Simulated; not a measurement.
**Sn15O32: geometry relaxation (part 1 of 4)**

The run: geometry relaxation of Sn15O32 (defect cell, 47 atoms in the cell). Method and program: DFT PBE, scalar-relativistic, plane waves, PAW, spin-polarised.

The structure derives from a Materials Project entry.

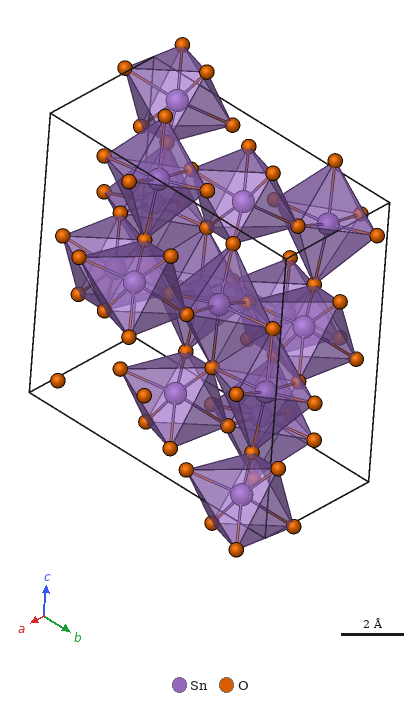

**Figure 1.** The input geometry (polyhedral view of the cell of the calculation, seen slightly off an axis; polyhedra are completed across the faces of the cell). An atom can appear more than once, as a periodic image.

## Results in brief

- outcome: converged
- electrons treated: 402
- free energy: −108506.6729 eV
- Fermi energy: 8.809 eV
- net moment of the cell: 4.00 μB
- integrated absolute moment: 4.31 μB
- final volume: 571.55 Å³
- largest force (length of the vector) at the end: 0.039 eV/Å
- hardware: 4 threads of AMD EPYC (Zen 3), 32 GiB of memory available, shared host
- wall time: 7.2 min (CPU time 28 min)
- peak memory: 3.8 GiB

## The input
```yaml
crystal:
  lattice:
    - [-4.735146, 5.750912, 5.247114]
    - [4.735146, -5.750912, 5.247114]
    - [4.735146, 5.750912, -5.247114]
  atoms:
    - { symbol: Sn, position: [0.207724, 0.625, 0.082724] }
    - { symbol: Sn, position: [0.207724, 0.125, 0.582724] }
    - { symbol: Sn, position: [0.707724, 0.625, 0.582724] }
    - { symbol: Sn, position: [0.542276, 0.125, 0.417276] }
    - { symbol: Sn, position: [0.042276, 0.625, 0.417276] }
    - { symbol: Sn, position: [0.042276, 0.125, 0.917276] }
    - { symbol: Sn, position: [0.542276, 0.625, 0.917276] }
    - { symbol: Sn, position: [0.292276, 0.375, 0.417276] }
    - { symbol: Sn, position: [0.792276, 0.875, 0.417276] }
    - { symbol: Sn, position: [0.792276, 0.375, 0.917276] }
    - { symbol: Sn, position: [0.292276, 0.875, 0.917276] }
    - { symbol: Sn, position: [0.457724, 0.375, 0.082724] }
    - { symbol: Sn, position: [0.957724, 0.875, 0.082724] }
    - { symbol: Sn, position: [0.957724, 0.375, 0.582724] }
    - { symbol: Sn, position: [0.457724, 0.875, 0.582724] }
    - { symbol: O, position: [0.8417674066, 0.4029437168, 0.167053197], spin: 0.5 }
    - { symbol: O, position: [0.342864, 0.904454, 0.168714] }
    - { symbol: O, position: [0.342864, 0.404454, 0.668714] }
    - { symbol: O, position: [0.842864, 0.904454, 0.668714] }
    - { symbol: O, position: [0.9068669847, 0.0746953293, 0.0624556559], spin: 0.5 }
    - { symbol: O, position: [0.407136, 0.575851, 0.061591] }
    - { symbol: O, position: [0.407136, 0.075851, 0.561591] }
    - { symbol: O, position: [0.907136, 0.575851, 0.561591] }
    - { symbol: O, position: [0.7342595792, 0.1728154714, 0.329389318], spin: 0.5 }
    - { symbol: O, position: [0.23574, 0.674149, 0.331286] }
    - { symbol: O, position: [0.23574, 0.174149, 0.831286] }
    - { symbol: O, position: [0.73574, 0.674149, 0.831286] }
    - { symbol: O, position: [0.51426, 0.345546, 0.438409] }
    - { symbol: O, position: [0.01426, 0.845546, 0.438409] }
    - { symbol: O, position: [0.01426, 0.345546, 0.938409] }
    - { symbol: O, position: [0.5040369753, 0.838144876, 0.933279918], spin: 0.5 }
    - { symbol: O, position: [0.4853349091, 0.1547324467, 0.0607763776], spin: 0.5 }
    - { symbol: O, position: [0.98574, 0.654454, 0.061591] }
    - { symbol: O, position: [0.98574, 0.154454, 0.561591] }
    - { symbol: O, position: [0.48574, 0.654454, 0.561591] }
    - { symbol: O, position: [0.26426, 0.325851, 0.168714] }
    - { symbol: O, position: [0.76426, 0.825851, 0.168714] }
    - { symbol: O, position: [0.76426, 0.325851, 0.668714] }
    - { symbol: O, position: [0.26426, 0.825851, 0.668714] }
    - { symbol: O, position: [0.092864, 0.424149, 0.438409] }
    - { symbol: O, position: [0.592864, 0.924149, 0.438409] }
    - { symbol: O, position: [0.592864, 0.424149, 0.938409] }
    - { symbol: O, position: [0.092864, 0.924149, 0.938409] }
    - { symbol: O, position: [0.157136, 0.095546, 0.331286] }
    - { symbol: O, position: [0.657136, 0.595546, 0.331286] }
    - { symbol: O, position: [0.6485528869, 0.090185074, 0.822806486], spin: 0.5 }
    - { symbol: O, position: [0.157136, 0.595546, 0.831286] }
magnetization:
  spin_polarized: true
basis:
  ecutwfc: 420
  fft_grid_basis: typed
kpoints:
  mp_grid: { grid: [2, 2, 2] }
hamiltonian:
  xc: pbe
  pseudopotentials: { kind: paw }
scf:
  occupations: { method: gaussian, width: 0.05 }
output:
  forces: true
  stress: false
  eigenvalues: false
  bader: false
  write_density: false
  volumetric_format: npy
  populations: true
relax:
  adjacent_minimum: "off"
  max_steps: 30
  f_tol: 0.05
```

Launch command:
```bash
dft run input.yaml --threads 4 --pin off --max-ram 10240MiB --backend cpu --events-out ev --progress --plain --runs-dir out
```

## Log
```
settings of this run that can trade accuracy for cost: output.eigenvalues: false. Do not mix this run's numbers with those of runs without the same settings; the input reference describes each key
Engine: dft, x86_64-unknown-linux-gnu
Pseudopotentials: kind: paw
Pseudopotential: Sn, paw, valence charge 14, recommended cutoff 420 eV (normal), Sn.paw
Pseudopotential: O, paw, valence charge 6, recommended cutoff 420 eV (normal), O.paw
Functional definition: PBE
  parameter kappa = 0.804
  parameter beta = 0.06672455060314922
  exchange = pbe_x(kappa = kappa, mu = beta*pi^2/3)
  correlation = pbe_c(beta = beta)
Crystal: 47 atoms, lattice volume = 571.545 Å³
Basis set: ecut = 420 eV, 11169 PW (Γ), exchange–correlation on 128×128×128 points (8 copies of the dense FFT grid, shifted against one another)
Bands: 250, of which v1, the nominal top of the filled ones, is band 201 counted from 1 (200 counted from 0)
Symmetry: 1 space group operations
Space group: P1 (ITA 1), of the structure as read, at distance tolerance 8.3e-5 Å
Magnetic group: BNS 1.1 (UNI 1), of the structure as read, at distance tolerance 8.3e-5 Å
k-points: 8
Non-local potential: Sn, projectors of the file, l = 0: 2, l = 1: 2, l = 2: 2, l = 3: 2
Non-local potential: O, projectors of the file, l = 0: 2, l = 1: 2, l = 2: 1
PAW form: soft (Blöchl's): semilocal exchange-correlation on the pseudo side does not see the compensation charge
PAW one-centre angular grid: Sn, 590 points (default); XC on 64 Gauss nodes
PAW one-centre angular grid: O, 110 points (default); XC on 64 Gauss nodes
Initial density: superposition of atomic densities (chi_scale 0.1, normalization cell, long waves kept (reshape's long-wave potential 0.37 eV rms))
Starting moments: Σ|m| = 3 μB on 6 of 47 sites
Initial wavefunctions: pseudopotential atomic-orbital guess
Functional: x = pbe(κ = 0.804, μ = 0.2195149727645171), c = pbe(β = 0.06672455060314922)
SCF iter   1: F=—  HF=-108515.251023 eV  |F-HF|=—  |Δ(HF+E_count)|=         —  Δρ=5.18e-2 (↑4.49e-2 ↓5.18e-2)  dr2=4.14e1  dr2_m=1.26e0  M=4.000 μB ∫|m|=4.232 μB  β_m=0.30  ethr=3.10e-3  ⟨swp⟩=5.0  Hψ=14552  notcnv=0  defer=304
preconditioner: auto → Kerker (q_TF=auto, 2.573 Å⁻¹)  [metal: Δε(μ)=0.027 eV  Ē_g=19.698 eV  σ=0.050 eV  W_gap=0.29  n_scr=166 (ndim 8)  ℏωp=31.1 eV  f_vac=0.007  D(μ)=10.70/eV (n_scr^D=62)]
spin=Collinear: Kerker preconditioning applied to the charge; magnetization (m = ρ↑ − ρ↓) channel mixes plain (no charge-response kernel on spin).
SCF iter   2: F=—  HF=-108510.057905 eV  |F-HF|=—  |Δ(HF+E_count)|=    5.19e0  Δρ=4.10e-2 (↑3.00e-2 ↓4.10e-2)  dr2=2.37e1  dr2_m=1.17e0  M=4.000 μB ∫|m|=4.224 μB  β_m=0.30  ethr=3.10e-3  ⟨swp⟩=3.0  Hψ=6614  notcnv=0  defer=640
SCF iter   3: F=—  HF=-108508.663065 eV  |F-HF|=—  |Δ(HF+E_count)|=    1.39e0  Δρ=3.68e-2 (↑2.23e-2 ↓3.68e-2)  dr2=1.53e1  dr2_m=1.14e0  M=4.000 μB ∫|m|=4.282 μB  β_m=0.30  ethr=3.10e-3  ⟨swp⟩=2.0  Hψ=4615  notcnv=0  defer=644
SCF iter   4: F=—  HF=-108506.949061 eV  |F-HF|=—  |Δ(HF+E_count)|=    1.71e0  Δρ=2.38e-2 (↑1.20e-2 ↓2.38e-2)  dr2=6.27e0  dr2_m=5.33e-1  M=4.000 μB ∫|m|=4.277 μB  β_m=0.30  ethr=3.10e-3  ⟨swp⟩=2.8  Hψ=5286  notcnv=0  defer=648
SCF iter   5: F=—  HF=-108506.575274 eV  |F-HF|=—  |Δ(HF+E_count)|=   3.74e-1  Δρ=3.11e-2 (↑5.63e-3 ↓3.11e-2)  dr2=9.63e0  dr2_m=1.13e0  M=4.000 μB ∫|m|=4.278 μB  β_m=0.30  ethr=1.56e-3  ⟨swp⟩=2.3  Hψ=6037  notcnv=0  defer=644
SCF iter   6: F=—  HF=-108506.350456 eV  |F-HF|=—  |Δ(HF+E_count)|=   2.25e-1  Δρ=1.24e-2 (↑4.85e-3 ↓1.24e-2)  dr2=1.37e0  dr2_m=1.83e-1  M=4.000 μB ∫|m|=4.252 μB  β_m=0.30  ethr=1.56e-3  ⟨swp⟩=2.0  Hψ=3770  notcnv=0  defer=638
SCF iter   7: F=—  HF=-108506.357686 eV  |F-HF|=—  |Δ(HF+E_count)|=   7.23e-3  Δρ=7.12e-3 (↑4.00e-3 ↓7.12e-3)  dr2=4.60e-1  dr2_m=9.75e-2  M=4.000 μB ∫|m|=4.267 μB  β_m=0.30  ethr=3.40e-4  ⟨swp⟩=2.0  Hψ=4075  notcnv=0  defer=638
SCF iter   8: F=—  HF=-108506.429094 eV  |F-HF|=—  |Δ(HF+E_count)|=   7.14e-2  Δρ=1.59e-2 (↑2.93e-3 ↓1.59e-2)  dr2=2.28e0  dr2_m=3.52e-1  M=4.000 μB ∫|m|=4.294 μB  β_m=0.30  ethr=1.14e-4  ⟨swp⟩=2.0  Hψ=3752  notcnv=0  defer=638
SCF iter   9: F=—  HF=-108506.419104 eV  |F-HF|=—  |Δ(HF+E_count)|=   9.99e-3  Δρ=1.19e-2 (↑2.46e-3 ↓1.19e-2)  dr2=1.57e0  dr2_m=1.70e-1  M=4.000 μB ∫|m|=4.288 μB  β_m=0.30  ethr=1.14e-4  ⟨swp⟩=2.0  Hψ=4118  notcnv=0  defer=638
SCF iter  10: F=—  HF=-108506.404615 eV  |F-HF|=—  |Δ(HF+E_count)|=   1.45e-2  Δρ=1.39e-2 (↑1.95e-3 ↓1.39e-2)  dr2=1.42e0  dr2_m=2.67e-1  M=4.000 μB ∫|m|=4.290 μB  β_m=0.30  ethr=1.14e-4  ⟨swp⟩=2.0  Hψ=5047  notcnv=0  defer=638
SCF iter  11: F=—  HF=-108506.384506 eV  |F-HF|=—  |Δ(HF+E_count)|=   2.01e-2  Δρ=8.21e-3 (↑1.94e-3 ↓8.21e-3)  dr2=5.47e-1  dr2_m=9.38e-2  M=4.000 μB ∫|m|=4.286 μB  β_m=0.30  ethr=1.14e-4  ⟨swp⟩=2.0  Hψ=4545  notcnv=0  defer=638
SCF iter  12: F=—  HF=-108506.387572 eV  |F-HF|=—  |Δ(HF+E_count)|=   3.07e-3  Δρ=7.08e-3 (↑1.75e-3 ↓7.08e-3)  dr2=4.86e-1  dr2_m=6.40e-2  M=4.000 μB ∫|m|=4.289 μB  β_m=0.30  ethr=1.14e-4  ⟨swp⟩=1.0  Hψ=3520  notcnv=0  defer=638
Mixer restart at iter 12: flushing history
spin-set hold released at iteration 12 (site moments contracting): the magnetisation degrees of freedom join the quasi-Newton model from the next iteration; the mixer history was flushed
SCF iter  13: F=—  HF=-108506.411439 eV  |F-HF|=—  |Δ(HF+E_count)|=   2.39e-2  Δρ=1.32e-2 (↑1.56e-3 ↓1.32e-2)  dr2=1.42e0  dr2_m=2.13e-1  M=4.000 μB ∫|m|=4.305 μB  β_m=0.18  ethr=1.14e-4  ⟨swp⟩=2.0  Hψ=4230  notcnv=0  defer=638  recentre
SCF iter  14: F=—  HF=-108506.379947 eV  |F-HF|=—  |Δ(HF+E_count)|=   3.15e-2  Δρ=2.56e-3 (↑1.32e-3 ↓2.56e-3)  dr2=6.94e-2  dr2_m=1.25e-2  M=4.000 μB ∫|m|=4.290 μB  β_m=0.35  ethr=1.14e-4  ⟨swp⟩=2.0  Hψ=3982  notcnv=0  defer=638
SCF iter  15: F=—  HF=-108506.384761 eV  |F-HF|=—  |Δ(HF+E_count)|=   4.81e-3  Δρ=1.81e-3 (↑8.35e-4 ↓1.81e-3)  dr2=4.50e-2  dr2_m=4.52e-3  M=4.000 μB ∫|m|=4.295 μB  β_m=0.15  ethr=1.73e-5  ⟨swp⟩=1.8  Hψ=3376  notcnv=0  defer=638
SCF iter  16: F=—  HF=-108506.385631 eV  |F-HF|=—  |Δ(HF+E_count)|=   8.70e-4  Δρ=1.30e-3 (↑4.87e-4 ↓1.30e-3)  dr2=2.15e-2  dr2_m=2.61e-3  M=4.000 μB ∫|m|=4.297 μB  β_m=0.26  ethr=1.12e-5  ⟨swp⟩=1.0  Hψ=3801  notcnv=0  defer=638
SCF iter  17: F=—  HF=-108506.385772 eV  |F-HF|=—  |Δ(HF+E_count)|=   1.41e-4  Δρ=9.02e-4 (↑2.84e-4 ↓9.02e-4)  dr2=1.38e-2  dr2_m=1.11e-3  M=4.000 μB ∫|m|=4.301 μB  β_m=0.35  ethr=5.34e-6  ⟨swp⟩=1.9  Hψ=3379  notcnv=0  defer=638
SCF iter  18: F=—  HF=-108506.385434 eV  |F-HF|=—  |Δ(HF+E_count)|=   3.38e-4  Δρ=1.05e-3 (↑1.95e-4 ↓1.05e-3)  dr2=1.36e-2  dr2_m=1.47e-3  M=4.000 μB ∫|m|=4.300 μB  β_m=0.40  ethr=3.43e-6  ⟨swp⟩=1.0  Hψ=3480  notcnv=0  defer=638
SCF iter  19: F=—  HF=-108506.385049 eV  |F-HF|=—  |Δ(HF+E_count)|=   3.84e-4  Δρ=1.36e-3 (↑2.05e-4 ↓1.36e-3)  dr2=1.65e-2  dr2_m=2.27e-3  M=4.000 μB ∫|m|=4.302 μB  β_m=0.30  ethr=3.39e-6  ⟨swp⟩=2.0  Hψ=3906  notcnv=0  defer=638
SCF iter  20: F=—  HF=-108506.384410 eV  |F-HF|=—  |Δ(HF+E_count)|=   6.40e-4  Δρ=4.10e-4 (↑1.54e-4 ↓4.10e-4)  dr2=2.27e-3  dr2_m=2.83e-4  M=4.000 μB ∫|m|=4.301 μB  β_m=0.48  ethr=3.39e-6  ⟨swp⟩=1.0  Hψ=3362  notcnv=0  defer=638
SCF iter  21: F=—  HF=-108506.384401 eV  |F-HF|=—  |Δ(HF+E_count)|=   9.04e-6  Δρ=6.04e-4 (↑1.13e-4 ↓6.04e-4)  dr2=2.33e-3  dr2_m=4.95e-4  M=4.000 μB ∫|m|=4.300 μB  β_m=0.48  ethr=5.64e-7  ⟨swp⟩=2.0  Hψ=4526  notcnv=0  defer=638
SCF iter  22: F=—  HF=-108506.384396 eV  |F-HF|=—  |Δ(HF+E_count)|=   5.15e-6  Δρ=6.28e-4 (↑6.77e-5 ↓6.28e-4)  dr2=2.59e-3  dr2_m=5.56e-4  M=4.000 μB ∫|m|=4.300 μB  β_m=0.54  ethr=5.64e-7  ⟨swp⟩=2.0  Hψ=3574  notcnv=0  defer=638
SCF iter  23: F=—  HF=-108506.384374 eV  |F-HF|=—  |Δ(HF+E_count)|=   2.20e-5  Δρ=3.36e-4 (↑5.97e-5 ↓3.36e-4)  dr2=8.28e-4  dr2_m=1.69e-4  M=4.000 μB ∫|m|=4.300 μB  β_m=0.74  ethr=5.64e-7  ⟨swp⟩=1.4  Hψ=3505  notcnv=0  defer=638
SCF iter  24: F=—  HF=-108506.384392 eV  |F-HF|=—  |Δ(HF+E_count)|=   1.81e-5  Δρ=3.97e-4 (↑3.68e-5 ↓3.97e-4)  dr2=1.46e-3  dr2_m=2.02e-4  M=4.000 μB ∫|m|=4.300 μB  β_m=0.62  ethr=2.06e-7  ⟨swp⟩=1.7  Hψ=3418  notcnv=0  defer=638
SCF iter  25: F=—  HF=-108506.384365 eV  |F-HF|=—  |Δ(HF+E_count)|=   2.68e-5  Δρ=3.02e-4 (↑3.75e-5 ↓3.02e-4)  dr2=6.79e-4  dr2_m=1.15e-4  M=4.000 μB ∫|m|=4.301 μB  β_m=0.49  ethr=2.06e-7  ⟨swp⟩=2.0  Hψ=3948  notcnv=0  defer=638
SCF iter  26: F=—  HF=-108506.384358 eV  |F-HF|=—  |Δ(HF+E_count)|=   6.78e-6  Δρ=1.16e-4 (↑2.08e-5 ↓1.16e-4)  dr2=8.84e-5  dr2_m=1.63e-5  M=4.000 μB ∫|m|=4.301 μB  β_m=0.44  ethr=1.69e-7  ⟨swp⟩=1.2  Hψ=3366  notcnv=0  defer=638
SCF iter  27: F=—  HF=-108506.384358 eV  |F-HF|=—  |Δ(HF+E_count)|=   2.00e-7  Δρ=6.99e-5 (↑1.30e-5 ↓6.99e-5)  dr2=5.56e-5  dr2_m=6.02e-6  M=4.000 μB ∫|m|=4.300 μB  β_m=0.38  ethr=1.55e-8  ⟨swp⟩=3.0  Hψ=8435  notcnv=0
SCF iter  28: F=-108506.384336 eV  HF=-108506.384358 eV  |F-HF|=2.21e-5  |Δ(HF+E_count)|=   1.56e-7  Δρ=5.81e-5 (↑8.92e-6 ↓5.81e-5)  dr2=2.92e-5  dr2_m=4.07e-6  M=4.000 μB ∫|m|=4.300 μB  ethr=1.38e-8  ⟨swp⟩=2.1  Hψ=7056  notcnv=0
SCF 1 converged in 28 iterations: F = -108506.384336 eV  dr2 = 2.92e-5
  greatest PAW one-centre occupation: 0.996 electrons in one spin orbital (limit 2), on the Sn atom at site 10 (counted from 0), in its partial waves of l = 2
relax step   1: F+E_penalty+E_count = -108506.38433565 eV  Δ(F+E_penalty+E_count) = +0.000e0 eV  max|allowed force component| = 1.020e0 eV/Å  Δτ_max = 0.0000 Å  (28 SCF iters, dr2 threshold 6.25e-5 eV, accepted)
Initial density: handed on by an earlier stage of this run
Starting moments: Σ|m| = 3 μB on 6 of 47 sites; this step starts from the density that it was given
Initial wavefunctions: those handed on with the density
iter 1 solved again at ethr=1.42e-4 eV; its pass at ethr=3.10e-3 eV (dr2=5.71e-1 eV) is discarded
```
